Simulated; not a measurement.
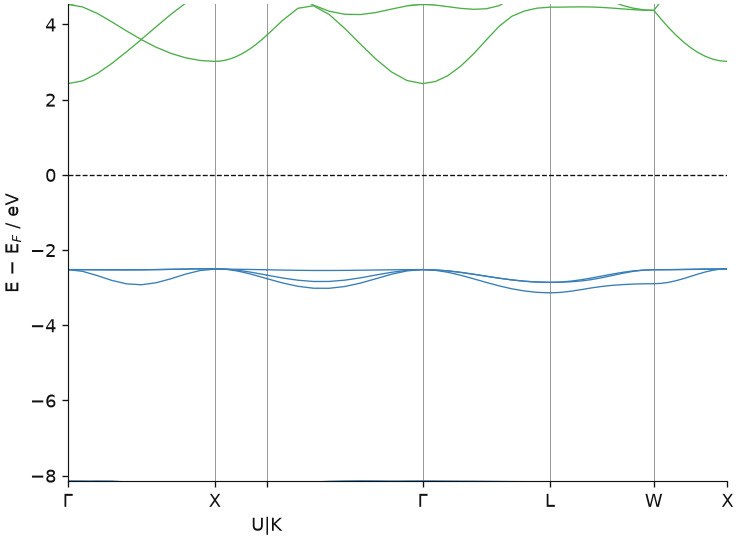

Band structure. Energies are counted from the Fermi level.

System: rocksalt CsCl, space group Fm-3m, 2 atoms in the primitive cell, relaxed with r2SCAN.

Space group Fm-3m (No. 225). a = 7.004 Å, b = 7.004 Å, c = 7.004 Å, α = 90.00°, β = 90.00°, γ = 90.00°
```json
{"atom": "Cs", "site": "4a", "symmetry": "m-3m", "x": "0.0000", "y": "0.0000", "z": "0.0000"}
{"atom": "Cl", "site": "4b", "symmetry": "m-3m", "x": "0.5000", "y": "0.0000", "z": "0.0000"}
```

Method: PBE, built-in PAW set, no spin polarisation, no spin-orbit coupling, 6×6×6 k mesh, 420 eV cutoff, Fermi-Dirac smearing of 0.02 eV.

### Is there a gap? Give its size, its kind and where the band edges lie.

An insulator. The gap along this path is 4.93 eV, from the valence-band top at X to the conduction-band bottom at Γ; the smallest direct gap, at Γ, is only slightly larger at 4.95 eV. At Γ the top valence band lies only 0.02 eV lower.

### How much do the top valence band and the lowest conduction band disperse along the path?

The top valence band spans 0.4 eV and the lowest conduction band 2.1 eV.

### How many bands meet at the valence-band top?

Two bands meet at the valence-band top at X: it is doubly degenerate (spin aside). The next level lies only 0.01 eV lower.

### What are the direct gaps at Γ, X and W?

The direct gaps are 4.95 eV at Γ, 5.52 eV at X and 6.90 eV at W.

Spin-orbit coupling is left out, which matters for Cs. LDA, GGA and most meta-GGA functionals understate gaps. The usual form of CsCl is CsCl-type.

Timing: the PBE band structure behind this (2 atoms in its input) took 1.4 s of wall time on 2 threads of AMD EPYC 7R13 (Zen 3), with a peak memory of 0.46 GiB. The command was `dft run input.yaml --threads 2 --pin off --max-ram 29491MiB --backend cpu --events-out ev --progress --plain --runs-dir out`. The host was shared, and the program was a development build.
